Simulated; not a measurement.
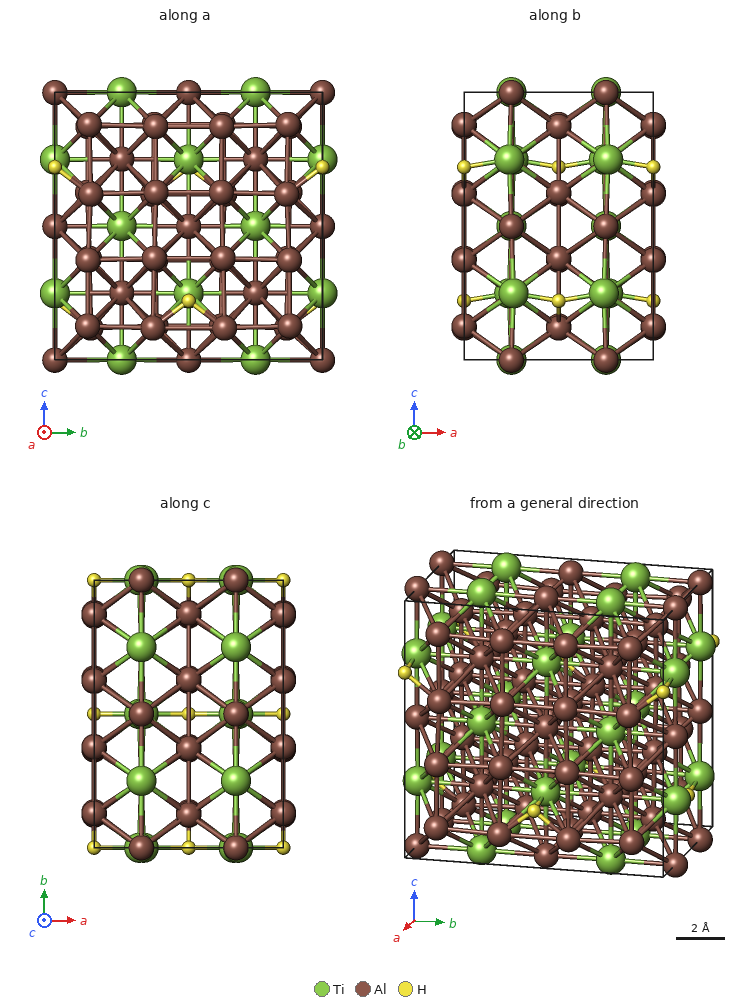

This ball-and-stick model is shown along the a axis, along the b axis, along the c axis and from a general direction. Thin lines show the conventional unit cell, with boundary atoms drawn in all their periodic places.

Bonds shown: Al–Al up to 3.17 Å, Al–H up to 2.08 Å, Al–Ti up to 3.17 Å, H–Ti up to 2.42 Å (cut-off distances).

The composition is Ti₄Al₁₂H.

Q: Describe the environment of the H atoms.

A: Each H has two Ti and two Al (about 1.9 Å to Ti, 1.9 Å to Al).

Q: What kind of network do the bonds form?

A: The bonds build a three-dimensional framework.

Provenance: a structure listed in the Materials Project, repeated into a supercell with a point defect put in. Later steps of the study changed the cell or its atoms. It went into a calculation with the program.

Time and hardware: the PBE path search behind this (17 atoms in its input) took 5.1 min on 4 threads of Intel Xeon at 2.5 GHz (Skylake/Cascade Lake), with a peak memory of 2.4 GiB. The host was shared with other jobs. The program was a development build.
